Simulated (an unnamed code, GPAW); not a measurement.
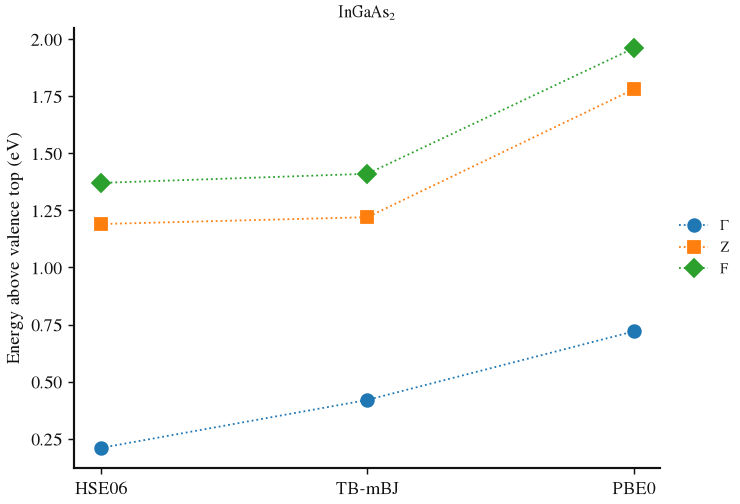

Lowest conduction level at each named k point, counted from the valence-band top at Γ, by several methods on one cell of InGaAs2, space group R3m, 4 atoms in the primitive cell; a = 4.229 Å, c = 20.702 Å (hexagonal axes). All runs are without spin-orbit coupling and carry no moments. In reduced coordinates of the cell that was run, Z is (0.5, 0.5, 0.5) and F is (0.5, 0.5, 0).

**How do the methods rank at Γ?**

From low to high: HSE06 0.21, TB-mBJ 0.42, PBE0 0.72 eV.

**Do the methods agree on which of these conduction levels is lowest?**

Yes: all put it at Γ.

```csv
method,program,Γ (eV),Z (eV),F (eV)
HSE06,unnamed code,0.21,1.19,1.37
TB-mBJ,GPAW,0.42,1.22,1.41
PBE0,unnamed code,0.72,1.78,1.96
```

Settings. HSE06: unnamed-code PAW, 6×6×6 k mesh, 420 eV cutoff, Fermi-Dirac smearing of 0.05 eV (unnamed code). TB-mBJ: GPAW PAW data sets for LDA (gpaw-data 1.2.1), 6×6×6 k mesh, 600 eV cutoff, Fermi-Dirac smearing of 0.05 eV (GPAW). PBE0: unnamed-code PAW, 6×6×6 k mesh, 420 eV cutoff, Fermi-Dirac smearing of 0.05 eV (unnamed code).

These are three of the 7 methods that were run on this cell. The runs come from different programs, which adds differences of its own. Spin-orbit coupling is left out, which matters for In and As. The PAW data sets were made with another functional. The cell comes from a database of computed structures, and whether it is the stable form of this composition wasn't checked. TB-mBJ: this is a model potential built to give gaps, with no total energy.

Wall-clock times with 4 atoms in the input: PBE0 single point in the unnamed code, 64 s on one NVIDIA H100 GPU, with 2 threads of AMD EPYC 7R13 (Zen 3); HSE06 band structure in the unnamed code, 4.2 min on one NVIDIA H100 GPU, with 2 threads of AMD EPYC 7R13 (Zen 3). Each time covers all that its run computed. The hosts were shared with other jobs. The unnamed code was a development build.
